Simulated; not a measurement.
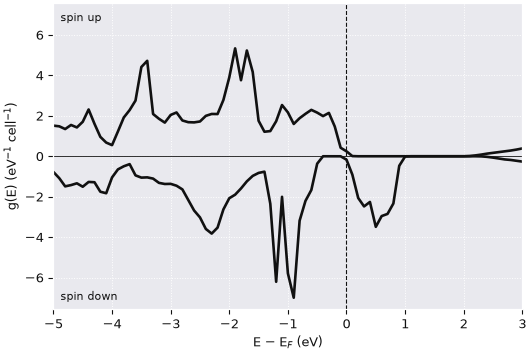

Density of states. Energies are counted from the Fermi level. Spin-down states are drawn negative.

The input:

```yaml
crystal:
  lattice:
    - [1.946, 1.1235236238, 6.5446666667]
    - [-1.946, 1.1235236238, 6.5446666667]
    - [0.0, -2.2470472477, 6.5446666667]
  atoms:
    - { symbol: I, position: [0.75, 0.75, 0.75] }
    - { symbol: I, position: [0.25, 0.25, 0.25] }
    - { symbol: Ni, position: [0.0, 0.0, 0.0], spin: 1.0 }
kpoints:
  mp_grid: { grid: [8, 8, 8] }
scf:
  occupations: { method: fermi_dirac, width: 0.05 }
hamiltonian:
  xc: pbesol
  pseudopotentials: { kind: all_electron, lapw: { basis_error: 0.002 } }
magnetization:
  spin_polarized: true
output:
  forces: true
  stress: true
  eigenvalues: true
  dos: { projected: false, de: 0.1, e_range: [-20, 10] }
```

System: NiI2, space group R-3m (No. 166), 3 atoms in the primitive cell.

Method: PBEsol, all-electron LAPW, collinear spin, ferromagnetic start, no spin-orbit coupling, 8×8×8 k mesh in the self-consistent step, Fermi-Dirac smearing of 0.05 eV.

### Metal or insulator, and how many states lie at the Fermi level?

It is a metal. The density of states is about 0.56 per eV and cell at the Fermi level (mean within 0.1 eV) and changes fast nearby: within 0.3 eV it runs from 0.41 to 2.5 per eV and cell.

### What do the unequal spin channels mean for the moment?

The two spin channels differ: the cell has a net moment of 1.9 μB, with spin up in the majority.

The density of states comes from the program's own step for it, whose mesh and broadening can differ from those of the self-consistent step. The run ends ferromagnetic, with 1.92 μB a cell. Semilocal functionals often make such compounds metallic where correlation or magnetic order opens a gap, which also shifts bond lengths. Spin-orbit coupling is left out, which matters for I. The magnetic state is the one that this start led to; another may lie lower. The cell is at −3 GPa in this functional.

Timing: the run behind this (3 atoms in its input) took 34 s of wall time on 4 threads of Arm Neoverse V1, with a peak memory of 0.77 GiB. Command: `dft run input.yaml --threads 4 --pin off --max-ram 12288MiB --backend cpu --events-out ev --progress --plain --runs-dir out`. The host was shared, and the program was a development build.
